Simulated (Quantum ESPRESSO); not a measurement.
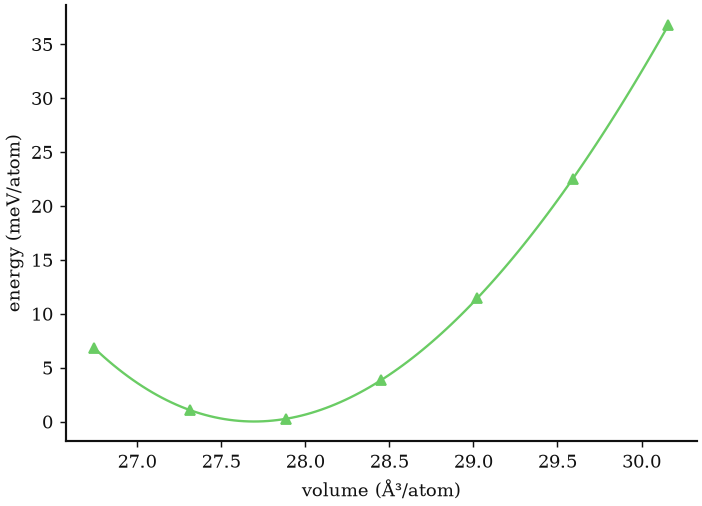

The figure shows the energy against volume.

Method: plane-wave DFT, no spin polarisation; energies at scaled volumes of the given cell, shape and fractions fixed, counted from the fit's minimum, third-order Birch-Murnaghan fit (Quantum ESPRESSO 7.5). Level: LDA.

### For which of these solids was it computed?
A. As, Cmce (No. 64)
B. Te₃As₂, C2/m (No. 12)
C. Sn, I4_1/amd (No. 141)

B, Te₃As₂: energy from 0.25 meV/atom to 36.79 meV/atom, V0 27.7 Å³/atom, B0 62.7 GPa. The others give: Sn, energy from 0.24 meV/atom to 56.71 meV/atom, V0 26.17 Å³/atom, B0 60 GPa; As, energy from 0.03 meV/atom to 28.48 meV/atom, V0 22.03 Å³/atom, B0 75.1 GPa.

For As, limits of the calculation: the atomic fractions, and in a volume scan the shape, are frozen while scaling, which makes layered, chain and framework solids too stiff.

For Sn, limits of the calculation: the atomic fractions, and in a volume scan the shape, are frozen while scaling, which makes layered, chain and framework solids too stiff.

For Te₃As₂, limits of the calculation: the atomic fractions, and in a volume scan the shape, are frozen while scaling, which makes layered, chain and framework solids too stiff.

Run times: 3 timed runs behind this (LDA equation of state; inputs of 2 to 10 atoms) took 5.4 to 7.6 min of wall time each, on 2 MPI ranks of AMD EPYC 9R45 (Zen 5) or Arm Neoverse V2. Launch command: `OMP_NUM_THREADS=1 mpirun -n 2 pw.x -nk 2 -in pw.in > pw.out`. The hosts were shared with other jobs, which can slow a run.
